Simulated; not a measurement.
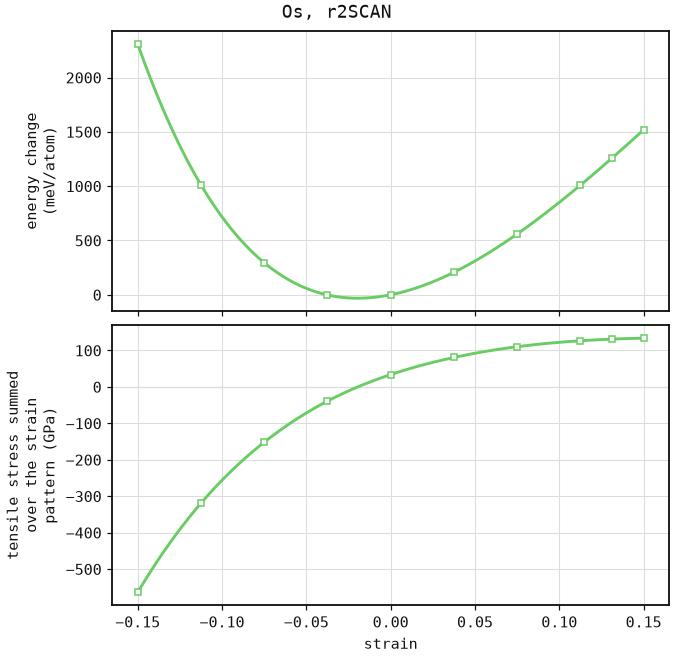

The picture above shows the energy change and tensile stress summed over the strain pattern against strain for Os, space group Fm-3m (No. 225).

Structure:
```
CELL_PARAMETERS angstrom
0.00000 1.94500 1.94500
1.94500 0.00000 1.94500
1.94500 1.94500 0.00000
ATOMIC_POSITIONS crystal
Os 0.00000 0.00000 0.00000
```

How it was computed, with an electronic-structure code: homogeneous strain of a crystal along one Voigt pattern with engineering shear, fractional coordinates fixed, by plane-wave density functional theory with PAW datasets, free energies less that of the undisturbed cell; scalar-relativistic. Level: r2SCAN, no spin polarisation.

- wave cutoff: 500 eV
- k mesh: 20×20×20
- occupations: Gaussian
- smearing width: 0.15 eV
- k shift: (0, 0, 0) (mesh steps)
- start: as given
- strain pattern: (1, 1, 0, 0, 0, 0) (xx yy zz yz xz xy with engineering shear)

Tabulate the plotted points.

```tsv
strain	energy change (meV/atom)	tensile stress summed over the strain pattern (GPa)
-0.1500	2308	-564
-0.1125	1012	-319
-0.0750	295	-152
-0.0375	-2	-39
0.0000	0	34
0.0375	207	81
0.0750	559	110
0.1125	1009	127
0.1312	1258	131
0.1500	1519	134
```

Caveats: reference crystal is not relaxed.

Cost: 10 of the runs behind this (r2SCAN single point) took 8.1 to 21 s of wall time each (median 16 s), on one thread of Arm Neoverse V1. Launch command: `dft run input.yaml --threads 1 --pin off --max-ram 2560MiB --backend cpu --events-out ev --progress --plain --runs-dir out`. The hosts were shared with other jobs. The program was a development build.
